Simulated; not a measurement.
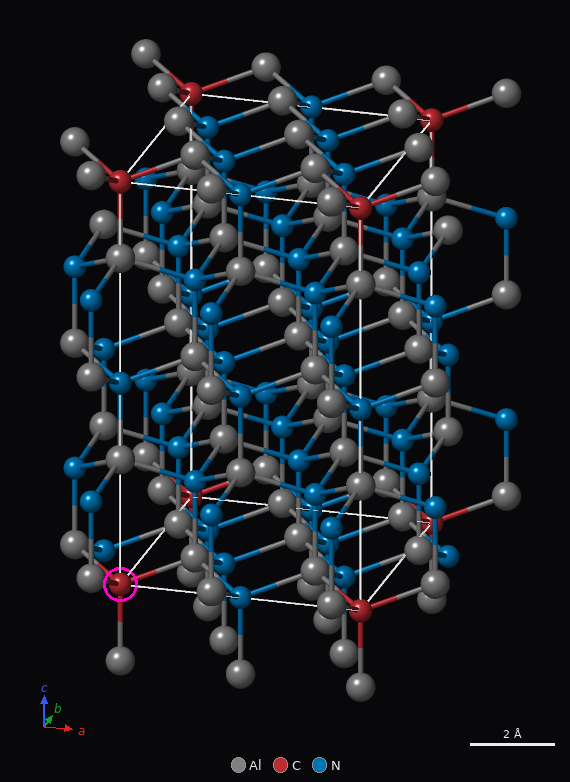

This ball-and-stick model is shown slightly off an axis. The cell (the run's own, in a reduced setting) is outlined; an atom on or near a face, edge or corner is repeated at each equivalent position. The bonded neighbours beyond the faces are included.

Lattice parameters: a = 6.23 Å, b = 8.24 Å, c = 9.96 Å, α = 90.00°, β = 90.00°, γ = 100.89°.

Bonds shown: Al–C up to 2.56 Å, Al–N up to 2.38 Å (cut-off distances).

The composition is Al₂₄CN₂₃.

Question: What are the neighbours of N?

Answer: Four Al in a tetrahedral arrangement at about 1.9 Å.

Question: One atom is circled. What is it, and what surrounds it?

Answer: It is the only carbon atom in the cell, bonded to four Al in a tetrahedral arrangement at about 1.9 Å.

Question: Does the bonding give isolated units, chains, sheets or a framework?

Answer: The bonds build a three-dimensional framework.

The structure was taken from a structure as deposited in the Crystallography Open Database, repeated into a supercell with a point defect put in. Earlier steps of the study may have refined or changed the cell and positions. The program was used for an electronic-structure calculation on it.

At this level of theory the cell isn't at rest (compressed, at 5 GPa and force components up to 1.1 eV/Å), so its distances can differ from those at equilibrium, the more so the softer the solid.

Timing: a run of the calculation behind this (48 atoms in its input) took 2 min of wall time on 4 threads of Arm Neoverse V1, with a peak memory of 2.5 GiB. Command: `dft run input.yaml --threads 4 --pin off --max-ram 8192MiB --backend cpu --events-out ev --progress --plain --runs-dir out`. The host was shared, so the time is rough. The program was a development build.
